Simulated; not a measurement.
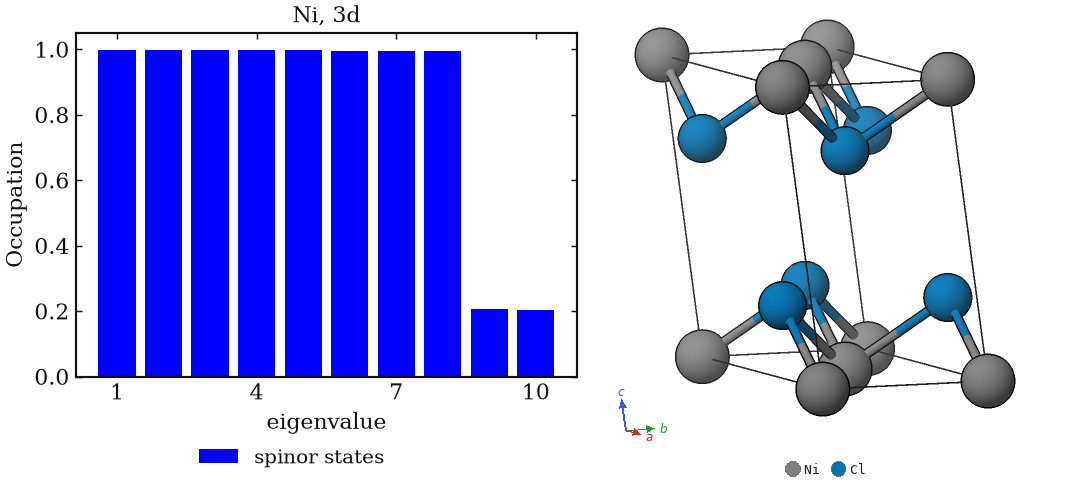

Describe the figure.

Eigenvalues of the local occupation matrix of the d shell (Löwdin-orthogonalised atomic projectors). The structure is drawn too. System: NiCl₂, space group C2/m (No. 12), 3 atoms in the cell, NiCl2 type. Computed with an electronic-structure code: DFT PBE+U+J, spin-orbit coupling, plane waves, PAW, U = 3 eV, J = 0.9 eV on Ni d, 6×6×4 k mesh, 420 eV cutoff, Gaussian smearing of 0.05 eV.

Counting eigenvalues over 0.6 as filled, Ni has 8 filled d states (d⁸); the eigenvalues sum to 8.4. The small eigenvalues come from mixing with neighbours' orbitals.

The run is magnetic, with a net spin moment of 2.0 μB a cell, so time reversal doesn't pair the spinor levels. Start of the run: random orbitals: pairs, high filling. Such runs often end in metastable states, so this need not be the lowest one. The atoms aren't at rest in this cell (largest force 1.0 eV/Å), so the relaxed material can differ. The shell occupations typed at the start changed during the run.

Timing: a run of the calculation behind this (3 atoms in its input) took 1.9 min of wall time on 4 threads of Intel Xeon Platinum 8259CL (Skylake/Cascade Lake), with a peak memory of 0.94 GiB. The host was shared with other jobs. The program was a development build.
